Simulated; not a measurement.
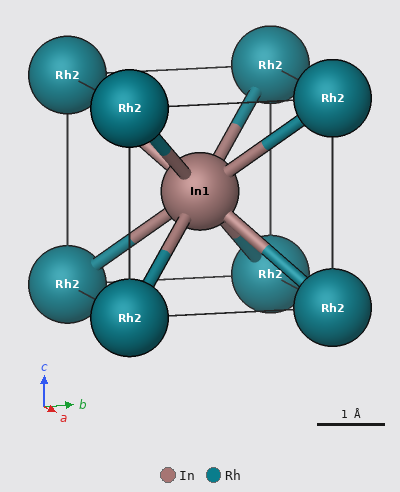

*The structure as given in the input (ball-and-stick view of the cell of the calculation, seen slightly off an axis; atoms are numbered from 1 in the order of the input). An atom can appear more than once, as a periodic image.*

Near neighbours in the periodic cell (some may lie outside the picture): In has 8 Rh at 2.74 Å; Rh has 8 In at 2.74 Å.

# Phonon calculation, with input and output: InRh

InRh (Pm-3m, 2 atoms in the cell), computed with DFT PBEsol, scalar-relativistic, plane waves, PAW, no spin polarisation.

The structure derives from an entry of the Crystallography Open Database. It belongs to a series of runs on one base structure; here: phonons at volume × 0.98. Figures and captions count atoms from 1; the log counts them from 0 in places.

Input
```yaml
crystal:
  lattice:
    - [3.1687897154, 0.0, 0.0]
    - [0.0, 3.1687897154, 0.0]
    - [0.0, 0.0, 3.1687897154]
  atoms:
    - { symbol: In, position: [0.5, 0.5, 0.5] }
    - { symbol: Rh, position: [0.0, 0.0, 0.0] }
basis:
  ecutwfc: 420
kpoints:
  mp_grid: { grid: [14, 14, 14] }
hamiltonian:
  xc: pbesol
scf:
  occupations: { method: fermi_dirac, width: 0.15 }
output:
  eigenvalues: true
phonons:
  method: dfpt
  eigenvectors: true
```

Launched with:
```bash
dft run input.yaml --threads 1 --pin off --max-ram 3072MiB --backend cpu --events-out ev --progress --plain --runs-dir out
```

What the program printed
```
Engine: dft, aarch64-unknown-linux-gnu
Pseudopotentials: kind: paw
Pseudopotential: In, paw, valence charge 13, recommended cutoff 420 eV (normal), In.paw
Pseudopotential: Rh, paw, valence charge 17, recommended cutoff 420 eV (normal), Rh.paw
Functional definition: PBEsol
  exchange = pbesol_x
  correlation = pbesol_c
Crystal: 2 atoms, lattice volume = 31.819 Å³
Basis set: ecut = 420 eV, 619 PW (Γ), exchange–correlation on 48×48×48 points (8 copies of the dense FFT grid, shifted against one another)
Bands: 19, of which v1, the nominal top of the filled ones, is band 15 counted from 1 (14 counted from 0)
Symmetry: 48 space group operations
k-points: 288 of 2744 (irreducible under 8 space group operations, time reversal used)
Non-local potential: In, projectors of the file, l = 0: 2, l = 1: 2, l = 2: 2, l = 3: 2
Non-local potential: Rh, projectors of the file, l = 0: 3, l = 1: 2, l = 2: 2, l = 3: 1
PAW form: soft (Blöchl's): semilocal exchange-correlation on the pseudo side does not see the compensation charge
PAW frozen core: In, regenerated for the run's functional, and the local potential with it (the file was generated under x = pbe(κ = 0.804, μ = 0.2195149727645171), c = pbe(β = 0.06672455060314922))
PAW frozen core: Rh, regenerated for the run's functional, and the local potential with it (the file was generated under x = pbe(κ = 0.804, μ = 0.2195149727645171), c = pbe(β = 0.06672455060314922))
PAW one-centre angular grid: In, 590 points (default); XC on 64 Gauss nodes
PAW one-centre angular grid: Rh, 590 points (default); XC on 64 Gauss nodes
Initial density: superposition of atomic densities (neutral atoms: chi_scale 0, normalization atom), corrected by the library's trained network
Initial wavefunctions: pseudopotential atomic-orbital guess
Functional: x = pbesol(κ = 0.804, μ = 0.12345679012345678), c = pbesol(β = 0.046)
SCF iter   1: F=—  HF=-11865.058071 eV  |F-HF|=—  |Δ(HF+E_count)|=         —  Δρ=1.14e-2  dr2=4.97e-2  ethr=1.77e-3  ⟨swp⟩=5.2  Hψ=22987  notcnv=0
preconditioner: auto → none  [metal: Δε(μ)=0.008 eV  Ē_g=13.825 eV  σ=0.150 eV  W_gap=0.01  n_scr=6 (ndim 8)  ℏωp=30.9 eV  f_vac=0.000  D(μ)=0.92/eV (n_scr^D=6)  sad-step TF]
SCF iter   2: F=—  HF=-11865.051710 eV  |F-HF|=—  |Δ(HF+E_count)|=   6.36e-3  Δρ=6.51e-3  dr2=1.89e-2  ethr=1.66e-4  ⟨swp⟩=1.0  Hψ=7776  notcnv=0
SCF iter   3: F=—  HF=-11865.047961 eV  |F-HF|=—  |Δ(HF+E_count)|=   3.75e-3  Δρ=1.33e-3  dr2=3.66e-4  ethr=6.29e-5  ⟨swp⟩=2.0  Hψ=6523  notcnv=0
SCF iter   4: F=—  HF=-11865.047809 eV  |F-HF|=—  |Δ(HF+E_count)|=   1.51e-4  Δρ=2.37e-4  dr2=1.83e-5  ethr=1.22e-6  ⟨swp⟩=2.0  Hψ=7494  notcnv=0
SCF iter   5: F=—  HF=-11865.047809 eV  |F-HF|=—  |Δ(HF+E_count)|=   9.20e-7  Δρ=5.53e-5  dr2=4.52e-7  ethr=6.09e-8  ⟨swp⟩=2.5  Hψ=9250  notcnv=0
SCF iter   6: F=—  HF=-11865.047809 eV  |F-HF|=—  |Δ(HF+E_count)|=   6.08e-7  Δρ=6.88e-6  dr2=6.46e-9  ethr=1.51e-9  ⟨swp⟩=2.5  Hψ=10061  notcnv=0
SCF iter   7: F=—  HF=-11865.047809 eV  |F-HF|=—  |Δ(HF+E_count)|=  1.46e-11  Δρ=3.36e-7  dr2=2.04e-11  ethr=2.15e-11  ⟨swp⟩=2.5  Hψ=10072  notcnv=0
SCF iter   8: F=-11865.047809 eV  HF=-11865.047809 eV  |F-HF|=3.64e-12  |Δ(HF+E_count)|=  5.46e-12  Δρ=5.54e-8  dr2=1.98e-13  ethr=1.00e-12  ⟨swp⟩=5.1  Hψ=22060  notcnv=0
SCF 1 converged in 8 iterations: F = -11865.047809 eV  dr2 = 1.98e-13
  greatest PAW one-centre occupation: 1.000 electrons in one spin orbital (limit 2), on the Rh atom at site 1 (counted from 0), in its partial waves of l = 0
DFPT response loops at Γ: preconditioner auto → Kerker (q_TF=auto, 2.702 Å⁻¹) (partly filled bands, converged f_vac=0.000); β = 1.00, the filter's whole step (`scf.mixing.beta` (0.50) is not read by the response loops under this deck's `scf.mixing.preconditioner`; to damp them name `kerker` or `kerker_dos`, under which they read `scf.mixing.beta`, and type it under 1.00, their step now; both keys bind the ground state too); Broyden in place of MSR1
SCF converged after 8 iterations
Free energy (F): -11865.047809 eV
Harris-Foulkes:  -11865.047809 eV  (|F-HF|=3.64e-12)
Internal energy: -11864.981097 eV  (E = F + TS)
E sigma→0 (E₀):  -11865.014453 eV
Entropy (-TS):   -0.066712 eV (-33.356 meV/atom)
Fermi energy:    18.588474 eV
--- Per-component energies (eV) ---
  E_band       = -61.542038
  E_kinetic    = 824.355808
  E_local      = -2572.233134  (includes V_loc(G=0)·N_el)
  E_nonlocal   = 728.483999
  E_hartree    = 959.122739
  E_xc         = -435.872773
  E_vxc        = -380.364625  (∫ρ·V_xc dr)
  E_paw        = -7611.430136  (= ΣΔE_a)
  E_vpaw       = -580.030415  (= ΣTr[D̂ρ^β])
  E_aug_tail   = 0.000857  (compensation charges beyond the density's cutoff)
  E_ewald      = -3757.920560
  E_core_change = 0.512102  (= ΣΔE_core)
  E_smearing   = -0.066712  (= −TS)
  E_closure    = 0.000000  (closes the sum)
  Σ components = -11865.047809   (vs F -11865.047809, Δ=0.00e0)
--- Band table (eV; the first three rows and the last of 288) ---
  k-point 0: bands = ["-59.5306", "-27.4736", "-27.4736", "-27.4736", "3.6309", "3.6309", "4.1791", "4.1791", "4.1791", "7.9279", "15.1162", "15.1162", "17.3749", "17.3749", "17.3749", "23.2506", "23.2506", "23.2506", "29.9656"]
  k-point 1: bands = ["-59.5304", "-27.4774", "-27.4734", "-27.4734", "3.6355", "3.6542", "4.1726", "4.1726", "4.1815", "8.0175", "15.1145", "15.1300", "17.2731", "17.2731", "17.3684", "22.7237", "23.4619", "23.4619", "30.1601"]
  k-point 2: bands = ["-59.5298", "-27.4880", "-27.4726", "-27.4726", "3.6481", "3.7192", "4.1545", "4.1545", "4.1882", "8.2856", "15.1099", "15.1455", "17.0132", "17.0132", "17.3502", "21.5662", "24.0505", "24.0505", "30.1745"]
  k-point 287: bands = ["-59.5179", "-27.5345", "-27.5345", "-27.5345", "3.8343", "3.8343", "3.8343", "4.4714", "4.4714", "13.6655", "13.6655", "13.6655", "18.1627", "18.1627", "19.0108", "22.9741", "22.9741", "22.9741", "24.4587"]
--- Phonons (Γ-DFPT): 2 representative perturbations + reference, on 288 of 2744 k-points (Σ response iterations 7) ---
  k mesh reduced under 8 symmetry operations, with k and −k counted as one. Each operation leaves every solved perturbation unchanged. A smaller set is not used because it would not reduce the number of displacements times k-points to solve
  ASR residual: 4.620e-4 → 0.000e0 eV/Å²; symmetrization residual: 2.072e-5 eV/Å²
  ASR residual per site (eV/Å²): 3.97e-6 4.62e-4
  Γ frequencies (cm⁻¹): 0.00 0.00 0.00 187.48 187.48 187.48
  non-analytic LO–TO correction: not included (Born effective charges unavailable; polar crystals: no LO–TO splitting at Γ)
```

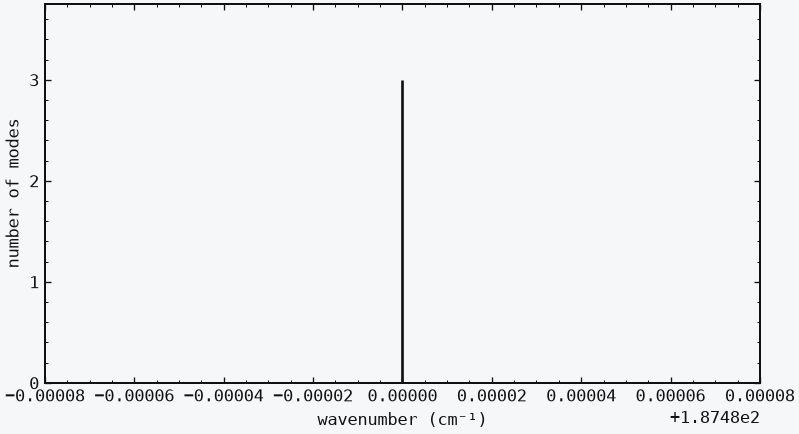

*Optical phonons at the zone centre (no LO–TO term); neighbouring modes closer than 3 cm⁻¹ are counted in one stick.*

3 modes from 187 to 187 cm⁻¹, none imaginary.

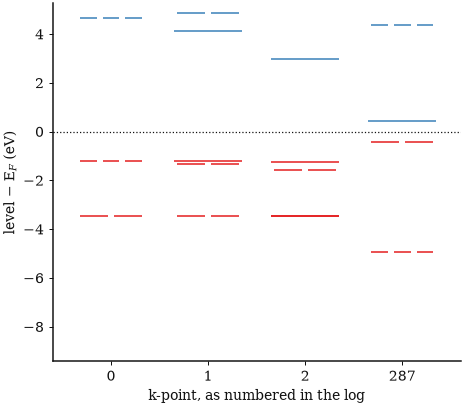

*Kohn–Sham levels near the Fermi level (dotted) at the few k-points that the log prints; levels within 0.02 eV of each other stand side by side.*

The system is metallic on the full mesh.

Key numbers

- outcome: converged
- space group (tolerance 0.01 Å): Pm-3m (221)
- electrons treated: 30
- free energy: −11865.0478 eV
- Fermi energy: 18.588 eV
- gap on the k-point mesh: none (metallic)
- hardware: 1 thread of Arm Neoverse V1, 24 GiB of memory available, shared host
- wall time: 49 s
- peak memory: 0.83 GiB

Remarks

Results are sensitive to the k-point mesh.
